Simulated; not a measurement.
The coordinates of a crystal:

```
CELL_PARAMETERS angstrom
2.63246 0.00000 0.00000
-1.31623 2.27978 0.00000
0.00000 0.00000 4.17451
ATOMIC_POSITIONS crystal
Ru 0.33333 0.66667 0.25000
Ru 0.66667 0.33333 0.75000
```

**Work out the structure from the coordinates.**

The element is ruthenium. The structure has P6_3/mmc (No. 194) symmetry and a primitive hexagonal lattice. This arrangement goes by the name hexagonal close-packed (Mg type). The cell holds two atoms. Ru bonds to twelve Ru in an anticuboctahedral arrangement at 2.58 to 2.63 Å. The bonds build a three-dimensional framework.

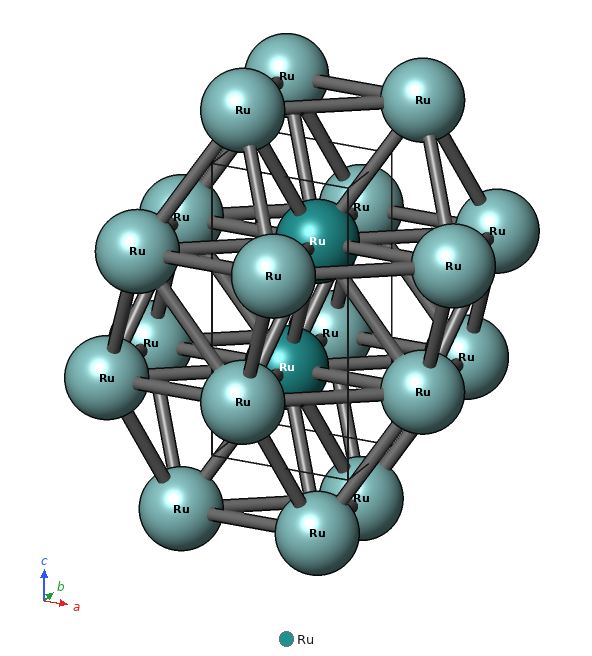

Drawn in the ball-and-stick manner and seen slightly off an axis. The parallelepiped is the conventional unit cell. Atoms just outside the outline that bond to atoms inside are added, in fainter colours.

The initial geometry was a structure based on an entry of the Crystallography Open Database. It was relaxed at fixed volume with the program, DFT PBE, scalar-relativistic, plane waves, PAW.

At this level of theory the run's own cell isn't at rest (compressed, at 37 GPa), so its distances can differ from those at equilibrium, the more so the softer the solid.

Run time: a run of the PBE fixed-volume relaxation behind this (2 atoms in its input) took 27 s on one thread of Intel Xeon Platinum 8259CL (Skylake/Cascade Lake), with a peak memory of 0.44 GiB. Command: `dft run input.yaml --threads 1 --pin off --max-ram 2560MiB --backend cpu --events-out ev --progress --plain --runs-dir out`. The host was shared, and the program was a development build.
